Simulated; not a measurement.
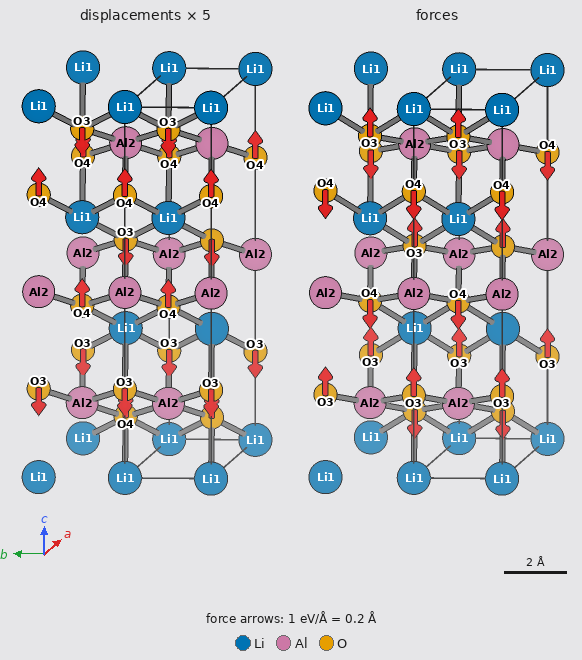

Left: a crystal of LiAlO$_{2}$ (set up in R-3m) in its unrelaxed database cell, with red arrows for the displacements applied to it (without the part that the change of the cell carries along). Right: the displaced structure with the computed forces. Besides, the cell is strained by −0.6 % along c and +2.4 % across it (volume +4.4 %). The picture is a ball-and-stick view of the conventional cell (3 times the calculation's cell), repeated 1 × 2 × 1 with one cell outlined, seen from a free direction. Lengths and directions refer to the drawn axes.

Level of theory: DFT PBE, scalar-relativistic, plane waves, PAW. Settings: plane-wave cutoff 420 eV; k-point mesh 9 × 9 × 9; occupations gaussian; smearing width 0.02 eV; no spin polarisation.

> How do the forces relate to the distortion?

The O atoms are displaced by 0.21 Å relative to the cell: O4 0.21 Å along +c. No relaxation follows. The energy rises by 282 meV per atom. Pressure: 7.2 GPa before, 23.0 GPa after. The principal stresses (compression positive) are 32.7 GPa along c and 18.2 GPa across it. The largest forces, 5.4 eV/Å, act on O3 and O4; on O3 it points along +c. The forces point straight back along the displacements (cosine −1.00). Near-neighbour distances before and after: Li–O 2.095 → 2.259 Å, Al–O 1.906 → 1.835 Å. The space group stays R-3m (No. 166).

Time and hardware: of two timed runs behind this (PBE single point; inputs of 4 atoms), the shorter took 3.9 s of wall time and the longer 5.7 s, on one thread (processor not recorded). Launch command: `dft run input.yaml --threads 1 --pin off --max-ram 1331MiB --backend cpu --events-out ev --progress --plain --runs-dir out`. The program was a development build.
